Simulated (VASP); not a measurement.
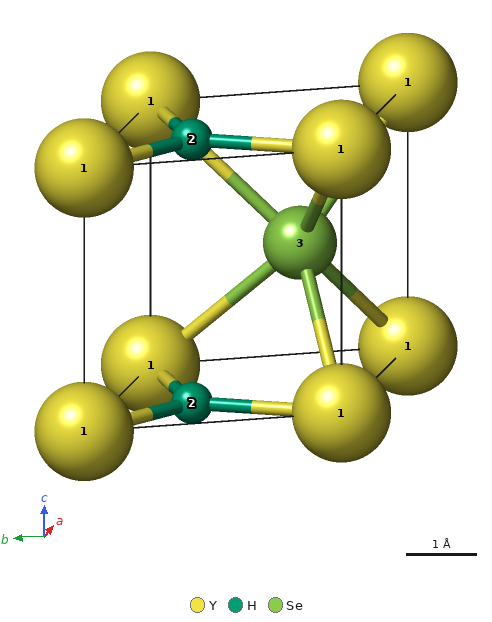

The input geometry (ball-and-stick view of the cell of the calculation, seen at an oblique angle; atoms are numbered from 1 in the order of the input). An atom can appear more than once, as a periodic image.

## Band-structure calculation, with input and output: YHSe

The run: band-structure calculation of YHSe (P-6m2, 3 atoms in the cell). Method and program: DFT, PBE, plane waves, PAW (VASP 6.6.1).

The structure derives from a Materials Project entry. The geometry comes from this level: r2SCAN (a point of a series of strains).

## OSZICAR
```
N       E                     dE             d eps       ncg     rms          rms(c)
DAV:   1     0.600076875034E+02    0.60008E+02   -0.88467E+03  2432   0.106E+03
DAV:   2    -0.156305190566E+02   -0.75638E+02   -0.72521E+02  3264   0.210E+02
DAV:   3    -0.188208830855E+02   -0.31904E+01   -0.31750E+01  3360   0.346E+01
DAV:   4    -0.188978581621E+02   -0.76975E-01   -0.76955E-01  3184   0.511E+00
DAV:   5    -0.188989059103E+02   -0.10477E-02   -0.10477E-02  3256   0.513E-01    0.276E+01
DAV:   6    -0.178419428356E+02    0.10570E+01   -0.12872E+00  2928   0.663E+00    0.200E+01
DAV:   7    -0.177208031788E+02    0.12114E+00   -0.11878E+00  3264   0.631E+00    0.520E+00
DAV:   8    -0.176865010156E+02    0.34302E-01   -0.32719E-01  2688   0.321E+00    0.362E-01
DAV:   9    -0.176822440022E+02    0.42570E-02   -0.24030E-02  2616   0.920E-01    0.230E-01
DAV:  10    -0.176821551556E+02    0.88847E-04   -0.18520E-03  3256   0.285E-01    0.236E-01
DAV:  11    -0.176821606067E+02   -0.54510E-05   -0.14090E-04  2928   0.924E-02    0.398E-02
DAV:  12    -0.176821425562E+02    0.18050E-04   -0.95269E-05  3120   0.546E-02    0.142E-02
DAV:  13    -0.176821426032E+02   -0.46956E-07   -0.51158E-06  2960   0.163E-02    0.622E-03
DAV:  14    -0.176821424222E+02    0.18099E-06   -0.60286E-07  3512   0.402E-03    0.331E-03
DAV:  15    -0.176821422870E+02    0.13515E-06   -0.14816E-07  2088   0.259E-03    0.770E-04
DAV:  16    -0.176821423138E+02   -0.26740E-07   -0.16919E-08  1520   0.924E-04
   1 F= -.17682142E+02 E0= -.17682142E+02  d E =-.529651E-12
       N       E                     dE             ncg
DAV:   1     0.173246799547E+04   -0.36344E+04      192
DAV:   2     0.127617945518E+04   -0.45629E+03      280
DAV:   3     0.125575902512E+04   -0.20420E+02      256
DAV:   4     0.125507826840E+04   -0.68076E+00      264
DAV:   5     0.125506460061E+04   -0.13668E-01      240
DAV:   6     0.125506425100E+04   -0.34961E-03      264
DAV:   7     0.125506424042E+04   -0.10584E-04      232
DAV:   8     0.125506424007E+04   -0.34873E-06      232
DAV:   9     0.125506424006E+04   -0.11525E-07      200
```

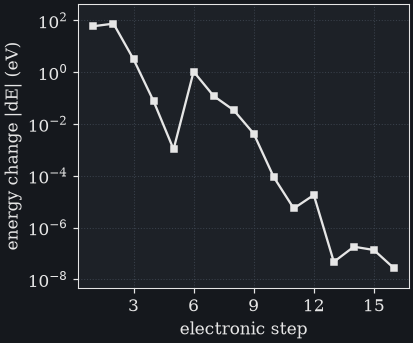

Convergence of the self-consistent field: energy change |dE| against the electronic step. It takes 16 electronic steps. The density is held fixed in the first few steps, and dE rises again when its update begins.

## Parts of OUTCAR
```
k-points           NKPTS =     76   k-points in BZ     NKDIM =     76   number of bands    NBANDS=     16

   NELECT =      18.0000    total number of electrons

   dimension x,y,z NGX =    30 NGY =   30 NGZ =   30
   dimension x,y,z NGXF=    60 NGYF=   60 NGZF=   60

  energy-cutoff  :      520.00
  volume of cell :       50.01
      direct lattice vectors                 reciprocal lattice vectors
     3.838930156  0.000000000  0.000000000     0.260489240  0.150393533  0.000000000
    -1.919465078  3.324611038  0.000000000     0.000000000  0.300787066  0.000000000
     0.000000000  0.000000000  3.918751012     0.000000000  0.000000000  0.255183347

 k-points in reciprocal lattice and weights: KPOINTS created by Atomic Simulation Env
   0.00000000  0.00000000  0.00000000       0.001
   0.08333333  0.00000000  0.00000000       0.007
   0.16666667  0.00000000  0.00000000       0.007
   0.25000000  0.00000000  0.00000000       0.007
   0.33333333  0.00000000  0.00000000       0.007
   0.41666667  0.00000000  0.00000000       0.007
   0.50000000  0.00000000  0.00000000       0.003
   0.08333333  0.08333333  0.00000000       0.007
   0.16666667  0.08333333  0.00000000       0.014
   0.25000000  0.08333333  0.00000000       0.014
   0.33333333  0.08333333  0.00000000       0.014
   0.41666667  0.08333333  0.00000000       0.014
   0.16666667  0.16666667  0.00000000       0.007
   0.25000000  0.16666667  0.00000000       0.014
   0.33333333  0.16666667  0.00000000       0.014
   0.41666667  0.16666667  0.00000000       0.007
   0.25000000  0.25000000  0.00000000       0.007
   0.33333333  0.25000000  0.00000000       0.014
   0.33333333  0.33333333  0.00000000       0.002
   0.00000000  0.00000000  0.16666667       0.002
   0.08333333  0.00000000  0.16666667       0.014
   0.16666667  0.00000000  0.16666667       0.014
   0.25000000  0.00000000  0.16666667       0.014
   0.33333333  0.00000000  0.16666667       0.014
   0.41666667  0.00000000  0.16666667       0.014
   0.50000000  0.00000000  0.16666667       0.007
   0.08333333  0.08333333  0.16666667       0.014
   0.16666667  0.08333333  0.16666667       0.028
   0.25000000  0.08333333  0.16666667       0.028
   0.33333333  0.08333333  0.16666667       0.028
   0.41666667  0.08333333  0.16666667       0.028
   0.16666667  0.16666667  0.16666667       0.014
   0.25000000  0.16666667  0.16666667       0.028
   0.33333333  0.16666667  0.16666667       0.028
   0.41666667  0.16666667  0.16666667       0.014
   0.25000000  0.25000000  0.16666667       0.014
   0.33333333  0.25000000  0.16666667       0.028
   0.33333333  0.33333333  0.16666667       0.005
   0.00000000  0.00000000  0.33333333       0.002
   0.08333333  0.00000000  0.33333333       0.014
   0.16666667  0.00000000  0.33333333       0.014
   0.25000000  0.00000000  0.33333333       0.014
   0.33333333  0.00000000  0.33333333       0.014
   0.41666667  0.00000000  0.33333333       0.014
   0.50000000  0.00000000  0.33333333       0.007
   0.08333333  0.08333333  0.33333333       0.014
   0.16666667  0.08333333  0.33333333       0.028
   0.25000000  0.08333333  0.33333333       0.028
   0.33333333  0.08333333  0.33333333       0.028
   0.41666667  0.08333333  0.33333333       0.028
   0.16666667  0.16666667  0.33333333       0.014
   0.25000000  0.16666667  0.33333333       0.028
   0.33333333  0.16666667  0.33333333       0.028
   0.41666667  0.16666667  0.33333333       0.014
   0.25000000  0.25000000  0.33333333       0.014
   0.33333333  0.25000000  0.33333333       0.028
   0.33333333  0.33333333  0.33333333       0.005
   0.00000000  0.00000000  0.50000000       0.001
   0.08333333  0.00000000  0.50000000       0.007
   0.16666667  0.00000000  0.50000000       0.007
   0.25000000  0.00000000  0.50000000       0.007
   0.33333333  0.00000000  0.50000000       0.007
   0.41666667  0.00000000  0.50000000       0.007
   0.50000000  0.00000000  0.50000000       0.003
   0.08333333  0.08333333  0.50000000       0.007
   0.16666667  0.08333333  0.50000000       0.014
   0.25000000  0.08333333  0.50000000       0.014
   0.33333333  0.08333333  0.50000000       0.014
   0.41666667  0.08333333  0.50000000       0.014
   0.16666667  0.16666667  0.50000000       0.007
   0.25000000  0.16666667  0.50000000       0.014
   0.33333333  0.16666667  0.50000000       0.014
   0.41666667  0.16666667  0.50000000       0.007
   0.25000000  0.25000000  0.50000000       0.007
   0.33333333  0.25000000  0.50000000       0.014
   0.33333333  0.33333333  0.50000000       0.002

 E-fermi :   4.3172

 k-point     1 :       0.0000    0.0000    0.0000
  band No.  band energies     occupation
      1     -38.1906      2.00000
      2     -18.1750      2.00000
      3     -18.0707      2.00000
      4     -18.0707      2.00000
      5      -9.1959      2.00000
      6       0.3583      2.00000
      7       2.2978      2.00000
      8       2.4497      2.00000
      9       2.4497      2.00000
     10       5.4427      0.00000
     11       7.7857      0.00000
     12       7.7857      0.00000
     13       7.9783      0.00000
     14       7.9783      0.00000
     15      10.9577      0.00000
     16      13.0236      0.00000

 k-point     2 :       0.0833    0.0000    0.0000
  band No.  band energies     occupation
      1     -38.1891      2.00000
      2     -18.1721      2.00000
      3     -18.0933      2.00000
      4     -18.0750      2.00000
      5      -9.1381      2.00000
      6       0.2828      2.00000
      7       2.2415      2.00000
      8       2.2679      2.00000
      9       2.4631      2.00000
     10       5.8464      0.00000
     11       7.4219      0.00000
     12       7.7951      0.00000
     13       7.9282      0.00000
     14       8.0713      0.00000
     15      11.3028      0.00000
     16      12.9902      0.00000

 k-point     3 :       0.1667    0.0000    0.0000
  band No.  band energies     occupation
      1     -38.1852      2.00000
      2     -18.1643      2.00000
      3     -18.1543      2.00000
      4     -18.0867      2.00000
      5      -8.9779      2.00000
      6       0.0046      2.00000
      7       2.0522      2.00000
      8       2.0975      2.00000
      9       2.4941      2.00000
     10       6.3984      0.00000
     11       7.0846      0.00000
     12       7.7972      0.00000
     13       7.8591      0.00000
     14       8.2879      0.00000
     15      11.6541      0.00000
     16      13.3023      0.00000

 k-point     4 :       0.2500    0.0000    0.0000
  band No.  band energies     occupation
      1     -38.1798      2.00000
      2     -18.2355      2.00000
      3     -18.1537      2.00000
      4     -18.1026      2.00000
      5      -8.7523      2.00000
      6      -0.4403      2.00000
      7       1.9198      2.00000
      8       2.0020      2.00000
      9       2.5234      2.00000
     10       6.0894      0.00000
     11       7.6308      0.00000
     12       7.7757      0.00000
     13       8.0378      0.00000
     14       8.4809      0.00000
     15      11.7604      0.00000
     16      13.4963      0.00000

 k-point     5 :       0.3333    0.0000    0.0000
  band No.  band energies     occupation
      1     -38.1744      2.00000
      2     -18.3147      2.00000
      3     -18.1430      2.00000
      4     -18.1185      2.00000
      5      -8.5172      2.00000
      6      -0.8797      2.00000
      7       1.7596      2.00000
      8       1.9632      2.00000
      9       2.5380      2.00000
     10       6.0644      0.00000
     11       7.4765      0.00000
     12       8.2453      0.00000
     13       8.3354      0.00000
     14       8.5417      0.00000
     15      11.4851      0.00000
     16      13.5348      0.00000

 [... the levels of 70 k-points are left out ...]

 k-point    76 :       0.3333    0.3333    0.5000
  band No.  band energies     occupation
      1     -38.1588      2.00000
      2     -18.2741      2.00000
      3     -18.2582      2.00000
      4     -18.2441      2.00000
      5      -8.2117      2.00000
      6       0.0607      2.00000
      7       0.3921      2.00000
      8       0.8773      2.00000
      9       1.4839      2.00000
     10       8.0100      0.00000
     11       8.3090      0.00000
     12       9.0941      0.00000
     13       9.7183      0.00000
     14      10.2495      0.00000
     15      10.7357      0.00000
     16      12.3260      0.00000

  Total        0.0782546      0.0782546     -0.0049905      0.0000000      0.0000000      0.0000000
  in kB        2.5068115      2.5068115     -0.1598674      0.0000000      0.0000000      0.0000000
  external PRESSURE =       1.6179185 kB  Pullay stress =       0.0000000 kB

 POSITION                                       TOTAL-FORCE (eV/Angst)
 -----------------------------------------------------------------------------------
      0.00000      0.00000      0.00000         0.000000      0.000000      0.000000
      0.00000      2.21641      0.00000         0.000000      0.000000      0.000000
      1.91947      1.10820      1.95938        -0.000000      0.000000      0.000000
 -----------------------------------------------------------------------------------
    total drift:                               -0.000000      0.000000     -0.000000

  FREE ENERGIE OF THE ION-ELECTRON SYSTEM (eV)
  ---------------------------------------------------
  free  energy   TOTEN  =       -17.6821423138 eV

  energy  without entropy=      -17.6821423138  energy(sigma->0) =      -17.68214231
```

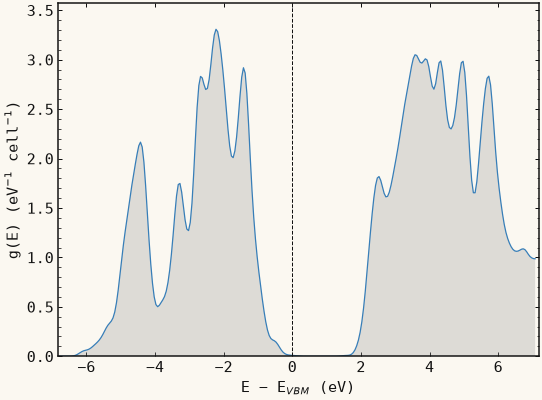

Density of states (the curve is built from the levels of the k mesh with Gaussians 0.3 eV wide, which also blur the band edges), with energies from the valence-band top. There is a gap of 1.55 eV on the k-point mesh. Small ripples come from the finite k-point mesh.

The run was set up as follows.

## INCAR
```
ENCUT = 520.000000
SIGMA = 0.020000
EDIFF = 1.00e-07
GGA = PE
PREC = Accurate
IBRION = -1
ISIF = 2
ISMEAR = -1
NBANDS = 16
NELM = 120
NSW = 0
LASPH = .TRUE.
LCHARG = .TRUE.
LELF = .TRUE.
LWAVE = .FALSE.
LREAL = .FALSE.
```

## KPOINTS
```
KPOINTS created by Atomic Simulation Environment
0
Gamma
12 12 6
0 0 0
```

## KPOINTS_OPT
```
special points
6
Reciprocal
0.0000000000 0.0000000000 0.0000000000 1
0.5000000000 0.0000000000 0.0000000000 1
0.3333333333 0.3333333333 0.0000000000 1
0.0000000000 0.0000000000 0.5000000000 1
0.5000000000 0.0000000000 0.5000000000 1
0.3333333333 0.3333333333 0.5000000000 1
```

## POSCAR
```
Y  H  Se
 1.0000000000000000
     3.8389301557713029   -0.0000000000000000    0.0000000000000000
    -1.9194650778856515    3.3246110382521001   -0.0000000000000000
     0.0000000000000000   -0.0000000000000000    3.9187510120253957
 Y   H   Se
   1   1   1
Cartesian
 -0.0000000000000000  0.0000000000000000 -0.0000000000000000
  0.0000000000000001  2.2164073588347333 -0.0000000000000000
  1.9194650778856515  1.1082036794173666  1.9593755060126978
```

Launched with:
```bash
mpirun -np 1 vasp_std
```

## Summary

- outcome: converged
- space group (tolerance 0.01 Å): P-6m2 (187)
- electrons treated: 18
- free energy: −17.6821 eV
- Fermi energy: 4.317 eV
- band gap: 1.55 eV
- pressure: 0.16 GPa
- largest force (length of the vector): under 0.001 eV/Å
- hardware: 1 CPU thread, shared host
- wall time: 77 s
- peak memory: 0.25 GiB

Hardware used: one MPI rank of Intel Xeon Platinum 8488C. The machine was shared with other jobs.
